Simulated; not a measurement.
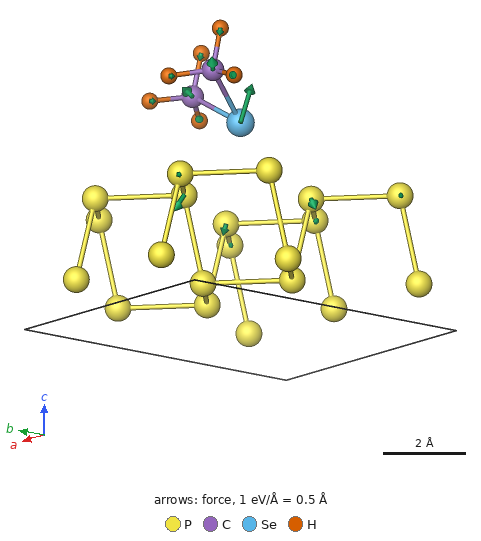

Starting geometry of a slab of composition P$_{16}$H$_{6}$C$_{2}$Se (cut from the Cmce phase) with the computed forces as green arrows. Style: ball-and-stick. Shown: the cell of the calculation, outlined in the plane, without the vacuum (origin shifted), from a free direction.

Case: 1 Me2Se a cell, tilted, over a hollow P-P-P site. The slab is the (0 1 0) face of P with Me2Se on it. 8 atoms are held fixed.

Theory: DFT PBE+D3(BJ), scalar-relativistic, plane waves, PAW.

Input file:
```yaml
crystal:
  lattice:
    - [6.6450486461, 0.0, 0.0]
    - [0.0, 8.3337236007, 0.0]
    - [0.0, 0.0, 22.2224549931]
  atoms:
    - { symbol: P, position: [0.25, 0.4640486018, 0.3599962292] }
    - { symbol: P, position: [0.25, 0.9640486018, 0.3599962292] }
    - { symbol: P, position: [0.75, 0.4640486018, 0.3599962292] }
    - { symbol: P, position: [0.75, 0.9640486018, 0.3599962292] }
    - { symbol: P, position: [0.5, 0.2859513982, 0.3599962292] }
    - { symbol: P, position: [0.5, 0.7859513982, 0.3599962292] }
    - { symbol: P, position: [0.0, 0.2859513982, 0.3599962292] }
    - { symbol: P, position: [0.0, 0.7859513982, 0.3599962292] }
    - { symbol: P, position: [0.75, 0.0364083406, 0.4567720298] }
    - { symbol: P, position: [0.75, 0.5364083406, 0.4567720298] }
    - { symbol: P, position: [0.25, 0.0364083406, 0.4567720298] }
    - { symbol: P, position: [0.25, 0.5364083406, 0.4567720298] }
    - { symbol: P, position: [0.5, 0.2135916594, 0.4567720298] }
    - { symbol: P, position: [0.5, 0.7135916594, 0.4567720298] }
    - { symbol: P, position: [0.0, 0.2135916594, 0.4567720298] }
    - { symbol: P, position: [0.0, 0.7135916594, 0.4567720298] }
    - { symbol: C, position: [1.0040641349, 0.339124843, 0.5953255785] }
    - { symbol: Se, position: [0.75, 0.3211972198, 0.5521710305] }
    - { symbol: C, position: [0.6342128544, 0.5017959759, 0.5956810747] }
    - { symbol: H, position: [0.9783179236, 0.3226574198, 0.6442715658] }
    - { symbol: H, position: [1.1087010115, 0.244883688, 0.5790852486] }
    - { symbol: H, position: [1.0718739073, 0.4587923965, 0.587063665] }
    - { symbol: H, position: [0.6312789993, 0.4752888448, 0.6446045623] }
    - { symbol: H, position: [0.4781521652, 0.5222149514, 0.5796927422] }
    - { symbol: H, position: [0.7248486523, 0.6114288402, 0.5874011615] }
basis:
  ecutwfc: 420
kpoints:
  mp_grid: { grid: [3, 3, 1] }
hamiltonian:
  xc: pbe
  dispersion: d3bj
scf:
  occupations: { method: gaussian, width: 0.1 }
output:
  forces: true
  eigenvalues: true
  write_density: true
  write_potential: true
  elf: true
  volumetric_format: npy
relax:
  adjacent_minimum: "off"
  f_tol: 0.04
  max_steps: 100
  constraints: [{ sites: [0, 1, 2, 3, 4, 5, 6, 7] }]
efield:
  axis: 3
  dipole_correction: true
  ramp_width: 0.04
```

Run as
```bash
dft run input.yaml --threads 4 --pin off --max-ram 10240MiB --backend cpu --events-out ev --progress --plain --runs-dir out
```

What follows when this structure is relaxed?

Answer. It isn't relaxed: the largest force vector, on Se18, is 2.31 eV/Å. The final displacements follow the starting forces only in part (cosine between the two patterns 0.37). Se18 moves most: 1.65 Å at 46° to the normal (+c side). By element the largest moves are Se 1.65 Å, H 1.56 Å, C 1.12 Å, P 0.01 Å. The cell stays as it was. Some distances before and after: P10–Se18 2.777 → 4.421 Å, P15–Se18 2.839 → 3.737 Å, P13–Se18 2.839 → 3.612 Å, C19–H24 1.109 → 1.095 Å. Bond angles that change, for instance: C17–Se18–C19 92.2° → 97.0°, Se18–C17–H21 109.2° → 106.4°, Se18–C19–H24 109.2° → 106.7°. Over 18 accepted moves (20 points after the start) the energy falls by 1.070 eV per cell of the calculation. The largest force component left free by the constraints goes from 2.1 to 0.017 eV/Å. The line search rejected the trial step at point 7 of the run, counted from 0. 1 step only repeated the SCF at the same geometry. The forces were under the threshold at step 11 (counted from 0), but the run went on from there. Cost: 6.6 min on 4 threads of Arm Neoverse V1 (shared host), peak memory 2.3 GiB.

Limits of the set-up: the periodic images lie only 6.6 Å apart, so the values are limited by the cell's size.
